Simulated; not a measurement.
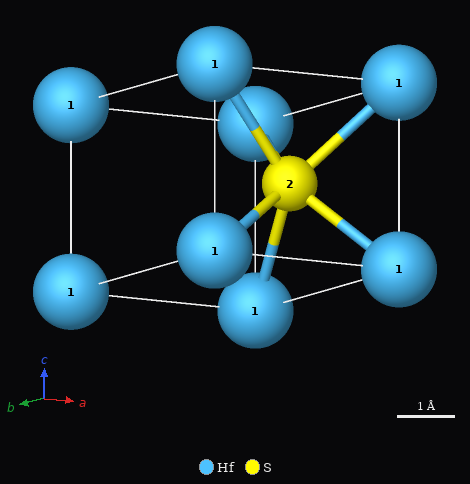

**Figure 1.** The starting structure (ball-and-stick view of the cell of the calculation, seen at an oblique angle; atoms are numbered from 1 in the order of the input). Near neighbours in the crystal (not all of them lie inside the picture): Hf has 6 S at 2.64 Å; S has 6 Hf at 2.64 Å.

Run report: HfS, geometry relaxation

The run: geometry relaxation of HfS (P-6m2, 2 atoms in the cell). Method and program: DFT PBE, scalar-relativistic, plane waves, PAW, no spin polarisation.

The structure derives from a Materials Project entry. It belongs to a series of runs on one base structure; here: volume × 1.03, shape and atoms relaxed. Figures and captions count atoms from 1; the log counts them from 0 in places.

**Log**
```
Engine: dft, aarch64-unknown-linux-gnu
Pseudopotentials: kind: paw
Pseudopotential: Hf, paw, valence charge 26, recommended cutoff 420 eV (normal), Hf.paw
Pseudopotential: S, paw, valence charge 6, recommended cutoff 420 eV (normal), S.paw
Functional definition: PBE
  parameter kappa = 0.804
  parameter beta = 0.06672455060314922
  exchange = pbe_x(kappa = kappa, mu = beta*pi^2/3)
  correlation = pbe_c(beta = beta)
Crystal: 2 atoms, lattice volume = 35.557 Å³
Basis set: ecut = 420 eV, 695 PW (Γ), exchange–correlation on 48×48×48 points (8 copies of the dense FFT grid, shifted against one another)
Bands: 20, of which v1, the nominal top of the filled ones, is band 16 counted from 1 (15 counted from 0)
Symmetry: 12 space group operations
Space group: P-6m2 (ITA 187), of the structure as read, at distance tolerance 3.3e-5 Å
k-points: 133 of 1728 (time reversal used)
Non-local potential: Hf, projectors of the file, l = 0: 3, l = 1: 2, l = 2: 2, l = 3: 3
Non-local potential: S, projectors of the file, l = 0: 2, l = 1: 2, l = 2: 2
PAW form: soft (Blöchl's): semilocal exchange-correlation on the pseudo side does not see the compensation charge
PAW one-centre angular grid: Hf, 590 points (default); XC on 64 Gauss nodes
PAW one-centre angular grid: S, 110 points (default); XC on 64 Gauss nodes
Initial density: superposition of atomic densities (neutral atoms: chi_scale 0, normalization atom), corrected by the library's trained network
Initial wavefunctions: pseudopotential atomic-orbital guess
Functional: x = pbe(κ = 0.804, μ = 0.2195149727645171), c = pbe(β = 0.06672455060314922)
SCF iter   1: F=—  HF=-16626.402730 eV  |F-HF|=—  |Δ(HF+E_count)|=         —  Δρ=5.20e-3  dr2=1.16e-2  ethr=1.77e-3  ⟨swp⟩=5.0  Hψ=11386  notcnv=0
preconditioner: auto → none  [metal: Δε(μ)=0.058 eV  Ē_g=17.174 eV  σ=0.100 eV  W_gap=0.32  n_scr=8 (ndim 8)  ℏωp=34.1 eV  f_vac=0.000  D(μ)=0.11/eV (n_scr^D=0)  sad-step TF]
SCF iter   2: F=—  HF=-16626.401271 eV  |F-HF|=—  |Δ(HF+E_count)|=   1.46e-3  Δρ=3.28e-3  dr2=5.14e-3  ethr=3.63e-5  ⟨swp⟩=1.2  Hψ=3754  notcnv=0
SCF iter   3: F=—  HF=-16626.400902 eV  |F-HF|=—  |Δ(HF+E_count)|=   3.69e-4  Δρ=1.52e-3  dr2=1.37e-3  ethr=1.61e-5  ⟨swp⟩=2.0  Hψ=4290  notcnv=0
SCF iter   4: F=—  HF=-16626.400212 eV  |F-HF|=—  |Δ(HF+E_count)|=   6.90e-4  Δρ=2.89e-4  dr2=1.29e-5  ethr=4.29e-6  ⟨swp⟩=2.0  Hψ=4657  notcnv=0
SCF iter   5: F=—  HF=-16626.400247 eV  |F-HF|=—  |Δ(HF+E_count)|=   3.54e-5  Δρ=4.59e-5  dr2=8.34e-7  ethr=4.04e-8  ⟨swp⟩=2.0  Hψ=4787  notcnv=0
SCF iter   6: F=—  HF=-16626.400247 eV  |F-HF|=—  |Δ(HF+E_count)|=   1.51e-8  Δρ=2.54e-5  dr2=2.60e-7  ethr=3.13e-10  ⟨swp⟩=9.5  Hψ=23040  notcnv=0
SCF iter   7: F=-16626.400247 eV  HF=-16626.400247 eV  |F-HF|=4.53e-8  |Δ(HF+E_count)|=   7.69e-8  Δρ=7.58e-6  dr2=2.64e-8  ethr=3.13e-10  ⟨swp⟩=8.0  Hψ=17009  notcnv=0
SCF 1 converged in 7 iterations: F = -16626.400247 eV  dr2 = 2.64e-8
  greatest PAW one-centre occupation: 0.998 electrons in one spin orbital (limit 2), on the Hf atom at site 0 (counted from 0), in its partial waves of l = 3
relax step   1: F+E_penalty+E_count = -16626.40024732 eV  Δ(F+E_penalty+E_count) = +0.000e0 eV  max|allowed force component| = 4.163e-17 eV/Å  Δτ_max = 0.0000 Å  P = -4.182 GPa  Ω = 35.557 Å³  fix = [volume]  reactions: volume -4.182 GPa  (7 SCF iters, dr2 threshold 1.00e-7 eV, accepted)
Basis set: ecut = 420 eV, 671 PW (Γ), exchange–correlation on 48×48×48 points (8 copies of the dense FFT grid, shifted against one another)
Initial density: handed on by an earlier stage of this run
Initial wavefunctions: those handed on with the density
iter 1 solved again at ethr=4.43e-7 eV; its pass at ethr=3.10e-3 eV (dr2=1.42e-4 eV) is discarded
SCF iter   1: F=—  HF=-16626.400317 eV  |F-HF|=—  |Δ(HF+E_count)|=         —  Δρ=5.62e-4  dr2=1.49e-4  ethr=4.43e-7  ⟨swp⟩=2.6  Hψ=14339  notcnv=0
preconditioner: auto → none  [metal: Δε(μ)=0.059 eV  Ē_g=17.204 eV  σ=0.100 eV  W_gap=0.32  n_scr=8 (ndim 8)  ℏωp=34.1 eV  f_vac=0.000  D(μ)=0.11/eV (n_scr^D=0)]
SCF iter   2: F=—  HF=-16626.400289 eV  |F-HF|=—  |Δ(HF+E_count)|=   2.75e-5  Δρ=1.88e-4  dr2=7.82e-6  ethr=4.43e-7  ⟨swp⟩=2.0  Hψ=3720  notcnv=0
SCF iter   3: F=—  HF=-16626.400288 eV  |F-HF|=—  |Δ(HF+E_count)|=   1.69e-6  Δρ=5.55e-5  dr2=5.68e-7  ethr=2.44e-8  ⟨swp⟩=2.0  Hψ=4441  notcnv=0
SCF iter   4: F=-16626.400288 eV  HF=-16626.400288 eV  |F-HF|=9.03e-9  |Δ(HF+E_count)|=   1.52e-7  Δρ=3.05e-5  dr2=1.10e-7  ethr=6.25e-10  ⟨swp⟩=9.6  Hψ=23075  notcnv=0
SCF 2 converged in 4 iterations: F = -16626.400288 eV  dr2 = 1.10e-7
  Residual-converged pass: ⟨swp⟩=1.0  Hψ=3193  notcnv=0  max |occ|·‖R‖ = 7.0e-9 eV (tolerance 1.0e-8 eV)  dr2=1.10e-7  dr2_onsite=1.93e-8  max |Δocc| = 2.7e-10
relax step   2: F+E_penalty+E_count = -16626.40028760 eV  Δ(F+E_penalty+E_count) = -4.028e-5 eV  max|allowed force component| = 1.156e-17 eV/Å  Δτ_max = 0.0000 Å  P = -4.115 GPa  Ω = 35.557 Å³  energy of the carried Pulay correction = +1.281e-6 eV  fix = [volume]  reactions: volume -4.115 GPa  (4 SCF iters, dr2 threshold 2.00e-7 eV, accepted)
iter 1 solved again at ethr=9.51e-8 eV; its pass at ethr=3.10e-3 eV (dr2=3.04e-5 eV) is discarded
SCF iter   1: F=—  HF=-16626.400364 eV  |F-HF|=—  |Δ(HF+E_count)|=         —  Δρ=2.44e-4  dr2=3.14e-5  ethr=9.51e-8  ⟨swp⟩=2.6  Hψ=14053  notcnv=0
preconditioner: auto → none  [metal: Δε(μ)=0.045 eV  Ē_g=17.201 eV  σ=0.100 eV  W_gap=0.25  n_scr=8 (ndim 8)  ℏωp=34.1 eV  f_vac=0.000  D(μ)=0.11/eV (n_scr^D=0)]
SCF iter   2: F=—  HF=-16626.400379 eV  |F-HF|=—  |Δ(HF+E_count)|=   1.44e-5  Δρ=7.46e-5  dr2=1.52e-6  ethr=9.51e-8  ⟨swp⟩=2.0  Hψ=3793  notcnv=0
SCF iter   3: F=-16626.400378 eV  HF=-16626.400378 eV  |F-HF|=2.28e-7  |Δ(HF+E_count)|=   4.38e-7  Δρ=2.32e-5  dr2=1.36e-7  ethr=6.22e-10  ⟨swp⟩=9.5  Hψ=23136  notcnv=0
SCF 3 converged in 3 iterations: F = -16626.400378 eV  dr2 = 1.36e-7
  Residual-converged pass: ⟨swp⟩=1.0  Hψ=3197  notcnv=0  max |occ|·‖R‖ = 7.1e-9 eV (tolerance 1.0e-8 eV)  dr2=1.36e-7  dr2_onsite=1.71e-7  max |Δocc| = 3.5e-10
relax step   3: F+E_penalty+E_count = -16626.40037808 eV  Δ(F+E_penalty+E_count) = -9.049e-5 eV  max|allowed force component| = 4.048e-17 eV/Å  Δτ_max = 0.0000 Å  P = -4.146 GPa  Ω = 35.557 Å³  energy of the carried Pulay correction = +6.945e-7 eV  fix = [volume]  reactions: volume -4.146 GPa  (3 SCF iters, dr2 threshold 1.99e-7 eV, accepted)
Initial wavefunctions: pseudopotential atomic-orbital guess (no wavefunctions were taken with the density)
iter 1 solved again at ethr=2.11e-8 eV; its pass at ethr=3.10e-3 eV (dr2=6.76e-6 eV) is discarded
SCF iter   1: F=—  HF=-16626.400350 eV  |F-HF|=—  |Δ(HF+E_count)|=         —  Δρ=2.33e-5  dr2=1.32e-7  ethr=2.11e-8  ⟨swp⟩=3.2  Hψ=19453  notcnv=0
preconditioner: auto → none  [metal: Δε(μ)=0.042 eV  Ē_g=17.201 eV  σ=0.100 eV  W_gap=0.23  n_scr=8 (ndim 8)  ℏωp=34.1 eV  f_vac=0.000  D(μ)=0.11/eV (n_scr^D=0)]
SCF iter   2: F=—  HF=-16626.400381 eV  |F-HF|=—  |Δ(HF+E_count)|=   3.08e-5  Δρ=1.32e-5  dr2=4.61e-8  ethr=4.13e-10  ⟨swp⟩=2.0  Hψ=4806  notcnv=0
SCF iter   3: F=—  HF=-16626.400381 eV  |F-HF|=—  |Δ(HF+E_count)|=   1.79e-8  Δρ=7.05e-6  dr2=4.43e-9  ethr=1.44e-10  ⟨swp⟩=2.0  Hψ=4765  notcnv=0
SCF iter   4: F=—  HF=-16626.400381 eV  |F-HF|=—  |Δ(HF+E_count)|=   3.03e-9  Δρ=1.10e-6  dr2=3.11e-10  ethr=1.38e-11  ⟨swp⟩=2.0  Hψ=4247  notcnv=0
SCF iter   5: F=-16626.400381 eV  HF=-16626.400381 eV  |F-HF|=3.64e-12  |Δ(HF+E_count)|=  1.09e-11  Δρ=2.59e-7  dr2=1.36e-11  ethr=1.00e-12  ⟨swp⟩=6.0  Hψ=12604  notcnv=0
SCF 4 converged in 5 iterations: F = -16626.400381 eV  dr2 = 1.36e-11
relax step   4: F+E_penalty+E_count = -16626.40038073 eV  Δ(F+E_penalty+E_count) = -2.648e-6 eV  max|allowed force component| = 4.973e-17 eV/Å  Δτ_max = 0.0000 Å  P = -4.146 GPa  Ω = 35.557 Å³  fix = [volume]  reactions: volume -4.146 GPa  stress off target by 2.26e-3 GPa on what of the cell is left free  SCF on the basis re-selected at this cell (its energy is not comparable with the rows above)  (5 SCF iters)
```

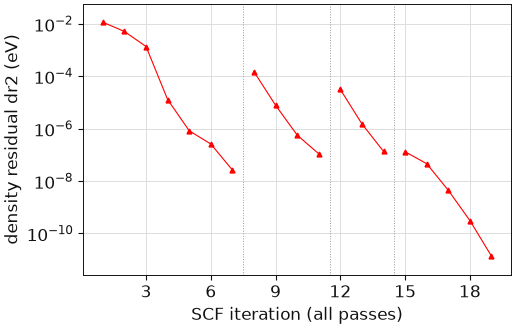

**Figure 2.** Convergence of the self-consistent field: density residual dr2 against the SCF iteration. The dotted lines part the SCF passes of the relaxation: geometry steps, rejected trials and re-solves on a re-selected basis. The passes take 7, 4, 3 and 5 iterations.

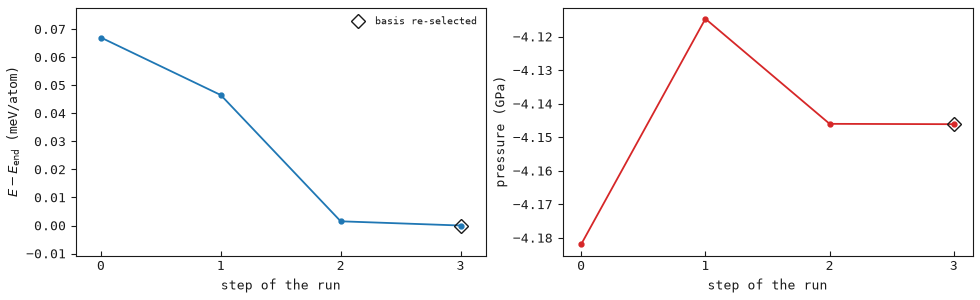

**Figure 3.** Progress of the relaxation, step by step (the first geometry is step 0 here and step 1 in the log). Over 2 geometry steps the energy falls by 0.1 meV per atom. All forces vanish by symmetry, so only the cell relaxes. Pressure: −4.18 GPa at the start and −4.15 GPa at the end. The atoms keep their places relative to the cell (all moves are under 0.005 Å). The space group stays P-6m2 (No. 187). A last SCF at the same geometry on a re-selected plane-wave basis shifts the energy by next to nothing (0.0 meV per atom).

```
basis re-selected at this cell: Δ(F+E_penalty+E_count) = -2.648e-6 eV, ΔP = -0.000 GPa vs the last step (what re-selecting the basis moved, of the pressure what is left beyond the Pulay correction that the steps carried, after the strain that the cell walked since its last selection, with what the two solves' SCF thresholds leave and, on support functions, any second-order correction that the steps lacked; it is no measure of the basis error at this ecutwfc). This SCF's stress stands 2.26e-3 GPa from its target on what of the cell is left free (relax.cell.stress_tol is 1.00e-1 GPa) and its largest allowed force component is 4.97e-17 eV/Å (relax.f_tol is 1.00e-2 eV/Å): within both
SCF converged after 5 iterations
Free energy (F): -16626.400381 eV
Harris-Foulkes:  -16626.400381 eV  (|F-HF|=3.64e-12)
Internal energy: -16626.399828 eV  (E = F + TS)
E sigma→0 (E₀):  -16626.400104 eV
Entropy (-TS):   -0.000553 eV (-0.276 meV/atom)
Fermi energy:    17.816121 eV
--- Per-component energies (eV) ---
  E_band       = 10.681576
  E_kinetic    = 531.648098
  E_local      = -5778.740259  (includes V_loc(G=0)·N_el)
  E_nonlocal   = -1216.954929
  E_hartree    = 2704.210921
  E_xc         = -397.929834
  E_vxc        = -355.012093  (∫ρ·V_xc dr)
  E_paw        = -7526.575451  (= ΣΔE_a)
  E_vpaw       = 1421.318930  (= ΣTr[D̂ρ^β])
  E_aug_tail   = 0.000001  (compensation charges beyond the density's cutoff)
  E_ewald      = -4942.058374
  E_smearing   = -0.000553  (= −TS)
  E_closure    = -0.000000  (closes the sum)
  Σ components = -16626.400381   (vs F -16626.400381, Δ=0.00e0)
--- Forces (eV/Å), atoms counted from 1 ---
  atom   1  Hf    -0.00000000    -0.00000000    -0.00000000
  atom   2  S      0.00000000    -0.00000000    -0.00000000
  max |Σ_I F_I| component: 1.23e-16 eV/Å
--- Stress (GPa, compression-positive) ---
       -4.144970       0.000000       0.000000
        0.000000      -4.144970      -0.000000
        0.000000      -0.000000      -4.148353
  P = ⅓ Tr σ = -4.1461 GPa (-41.461 kbar)
--- Band table (eV; the first three rows and the last of 133) ---
  k-point 0: bands = ["-44.9835", "-13.7251", "-13.4880", "-13.4880", "1.6669", "5.0375", "5.0378", "5.0378", "5.0395", "5.0395", "5.0811", "5.1151", "13.7995", "13.7995", "13.9467", "14.8013", "19.0211", "20.2168", "20.2168", "20.5529"]
  k-point 1: bands = ["-44.9831", "-13.7414", "-13.4867", "-13.4867", "1.7443", "5.0362", "5.0371", "5.0371", "5.0405", "5.0405", "5.0809", "5.1151", "13.1577", "13.8318", "13.8318", "15.5058", "19.2384", "19.4898", "19.4898", "21.1934"]
  k-point 2: bands = ["-44.9819", "-13.7855", "-13.4832", "-13.4832", "1.9646", "5.0330", "5.0349", "5.0349", "5.0437", "5.0437", "5.0800", "5.1151", "12.0349", "13.9193", "13.9193", "16.4586", "18.7325", "18.7325", "19.7954", "21.4985"]
  k-point 132: bands = ["-44.9617", "-13.8695", "-13.6900", "-13.6624", "3.3538", "5.0411", "5.0433", "5.0466", "5.0469", "5.0782", "5.1020", "5.1314", "10.7387", "11.3116", "12.6718", "17.4391", "20.0575", "21.3396", "21.7299", "23.0711"]
--- Relaxed structure (3 steps of the walk, 3 accepted, 1 SCFs on fresh bases) ---
  F+E_penalty+E_count = -16626.40038073 eV   max|allowed force component| = 4.973e-17 eV/Å   (the final SCF, on the basis selected at the relaxed cell)
  cell:  # Å, volume = 35.5570 Å³
    - [3.436195431000446, 2.8900999107407593e-11, 3.350333318106591e-35]
    - [-1.7180977155252521, 2.9758325355999538, 1.226307105523616e-35]
    - [3.402209410290938e-35, 3.402209410290938e-35, 3.4772732953704226]
  atoms:
    - { symbol: Hf, position: [-3.700743415524895e-17, -1.7710409956884457e-33, -7.418412301374843e-68] }
    - { symbol: S, position: [0.6666666666666667, 0.3333333333333334, 0.5] }
```

**Trajectory as extended XYZ (Å, eV, eV/Å), 4 frames, from step=1 to step=4**
```
2
Lattice="3.4322 0.0000 0.0000 -1.7161 2.9724 0.0000 0.0000 0.0000 3.4854" Properties=species:S:1:pos:R:3:forces:R:3 step=1 energy=-16626.40025 pressure_GPa=-4.18
Hf    0.0000    0.0000    0.0000    0.0000   0.0000   0.0000
S     1.7161    0.9908    1.7427    0.0000   0.0000   0.0000
2
Lattice="3.4396 0.0000 0.0000 -1.7198 2.9788 0.0000 0.0000 0.0000 3.4704" Properties=species:S:1:pos:R:3:forces:R:3 step=2 energy=-16626.40029 pressure_GPa=-4.11
Hf    0.0000    0.0000    0.0000    0.0000   0.0000   0.0000
S     1.7198    0.9929    1.7352    0.0000   0.0000   0.0000
2
Lattice="3.4362 0.0000 0.0000 -1.7181 2.9758 0.0000 0.0000 0.0000 3.4773" Properties=species:S:1:pos:R:3:forces:R:3 step=3 energy=-16626.40038 pressure_GPa=-4.15
Hf    0.0000    0.0000    0.0000    0.0000   0.0000   0.0000
S     1.7181    0.9919    1.7386    0.0000   0.0000   0.0000
2
Lattice="3.4362 0.0000 0.0000 -1.7181 2.9758 0.0000 0.0000 0.0000 3.4773" Properties=species:S:1:pos:R:3:forces:R:3 step=4 energy=-16626.40038 pressure_GPa=-4.15
Hf    0.0000    0.0000    0.0000    0.0000   0.0000   0.0000
S     1.7181    0.9919    1.7386    0.0000   0.0000   0.0000
```

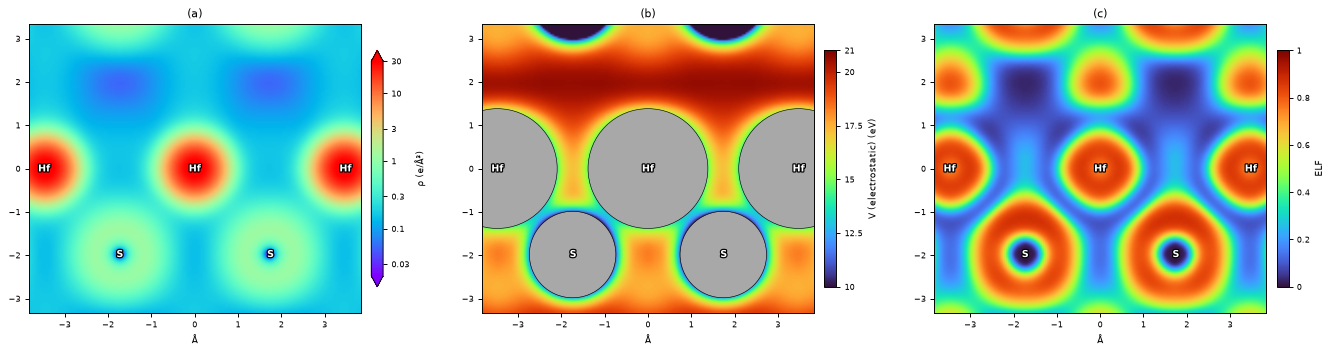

**Figure 4.** (a) valence charge density (pseudo); (b) electrostatic potential (local pseudopotential plus Hartree) felt by an electron; (c) electron localisation function on the (110) plane of the conventional cell. Grey discs, where drawn, cover atomic cores. The section cuts through Hf and S sites. Hf–S (2.64 Å): the density is about 0.35 e/Å³ at the midpoint; the ELF is about 0.30 at the midpoint; no shared pair; the contact is polar. Away from the nuclei the density in this plane falls to 0.05 e/Å³ at its lowest. The strong features right at Hf lie inside the PAW spheres (semicore, d or f shells) and say nothing about bonding. Outside the cores the potential energy rises away from the atoms and is highest about 2.0 Å from the nearest atoms; outside the discs it spans about 10 eV, and its zero is arbitrary. The fields are those of the smooth PAW valence density.

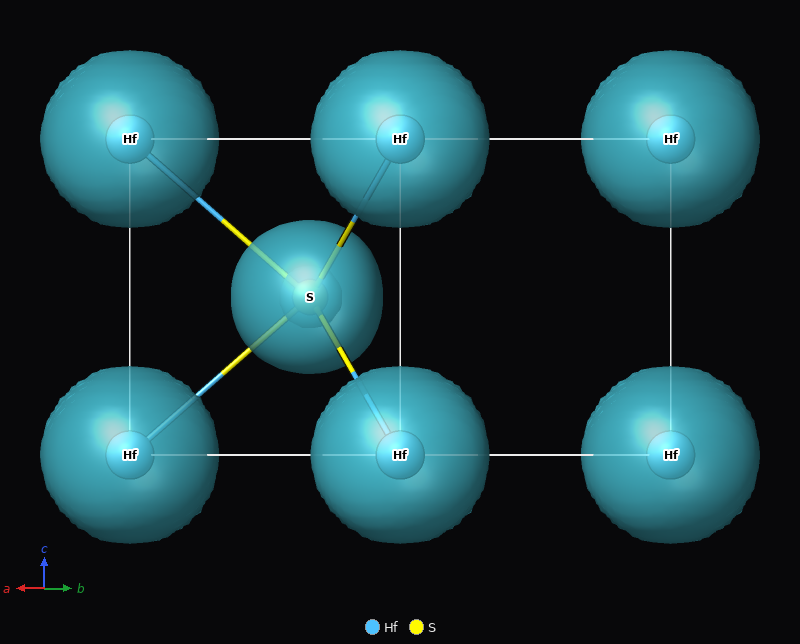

**Figure 5.** Isosurface of the valence charge density (pseudo) at 0.8 e/Å³ (cyan), seen along [110]. Sticks mark near contacts. The outline is the cell set on symmetry axes. At this value the density breaks into separate islands; it holds about 75 % of the electrons treated as valence (semicore included). It is pinched off along the Hf–S (2.64 Å) contacts. On the grid the lowest density along these lines, outside the cores, is 0.34 e/Å³ (Hf–S, 2.64 Å).

The run was set up as follows.

**The input**
```yaml
crystal:
  lattice:
    - [3.4322098819, 0.0, 0.0]
    - [-1.716104941, 2.9723809489, 0.0]
    - [0.0, 0.0, 3.4853537394]
  atoms:
    - { symbol: Hf, position: [0.0, 0.0, 0.0] }
    - { symbol: S, position: [0.6666666667, 0.3333333333, 0.5] }
basis:
  ecutwfc: 420
kpoints:
  mp_grid: { grid: [12, 12, 12] }
hamiltonian:
  xc: pbe
scf:
  occupations: { method: gaussian, width: 0.1 }
output:
  forces: true
  stress: true
  eigenvalues: true
  write_density: true
  write_potential: true
  elf: true
  volumetric_format: npy
relax:
  adjacent_minimum: "off"
  f_tol: 0.01
  max_steps: 30
  cell: { stress_tol: 0.1, fix: [volume] }
```

Command:
```bash
dft run input.yaml --threads 1 --pin off --max-ram 2560MiB --backend cpu --events-out ev --progress --plain --runs-dir out
```

**Key numbers**

```csv
quantity,value
outcome,converged
space group (tolerance 0.01 Å),P-6m2 (187)
electrons treated,32
free energy,−16626.4004 eV
Fermi energy,17.816 eV
gap on the k-point mesh,none (metallic)
pressure,−4.15 GPa
final volume,35.56 Å³
largest force (length of the vector) at the end,under 0.001 eV/Å
final cell,"a = 3.436 Å, b = 3.436 Å, c = 3.477 Å, α = 90.00°, β = 90.00°, γ = 120.00°"
hardware,"1 thread of Arm Neoverse V1, 24 GiB of memory available, shared host"
wall time,46 s
peak memory,0.4 GiB
```

**Notes**

Spin–orbit coupling is left out, which matters for Hf.
